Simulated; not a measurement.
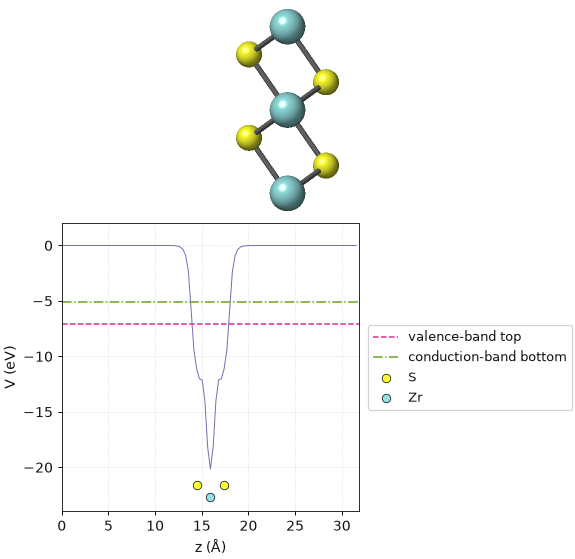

Plane-averaged electrostatic potential energy of an electron across the slab; circles at the bottom mark the heights of the atoms. The structure is drawn too.

System: ZrS₂ (slab), 3 atoms in the cell.

```cif
data_structure
_symmetry_space_group_name_H-M 'P 1'
_symmetry_Int_Tables_number 1
_cell_length_a 3.6482
_cell_length_b 3.6482
_cell_length_c 31.8428
_cell_angle_alpha 90.000
_cell_angle_beta 90.000
_cell_angle_gamma 120.000
_cell_volume 367.02
loop_
_atom_site_label
_atom_site_type_symbol
_atom_site_fract_x
_atom_site_fract_y
_atom_site_fract_z
_atom_site_occupancy
S1 S 0.66667 0.33333 0.45419 1
Zr1 Zr 0.00000 0.00000 0.50000 1
S2 S 0.33333 0.66667 0.54581 1
```

Method: DFT HSE06+D3(BJ), scalar-relativistic, plane waves, PAW, no spin polarisation, 6×6×1 k mesh, 420 eV cutoff, Gaussian smearing of 0.02 eV.

> What are the ionisation potential and the electron affinity of the slab?

From the vacuum level at the right face the ionisation potential is 7.04 eV and the electron affinity 5.14 eV; the left face gives the same. The slab's gap, their difference before rounding, is 1.91 eV. The two vacuum levels agree, so the slab has no net dipole along its normal.

> How thick are slab and vacuum?

The outermost atoms are 2.9 Å apart, which leaves 28.9 Å of vacuum in a cell 31.8 Å high.

Time and hardware: the HSE06+D3(BJ) single point behind this (3 atoms in its input) took 9.9 min on one thread of Arm Neoverse V2, with a peak memory of 2.1 GiB. The command was `dft run input.yaml --threads 1 --pin off --max-ram 2560MiB --backend cpu --events-out ev --progress --plain --runs-dir out`. The host was shared, and the program was a development build.
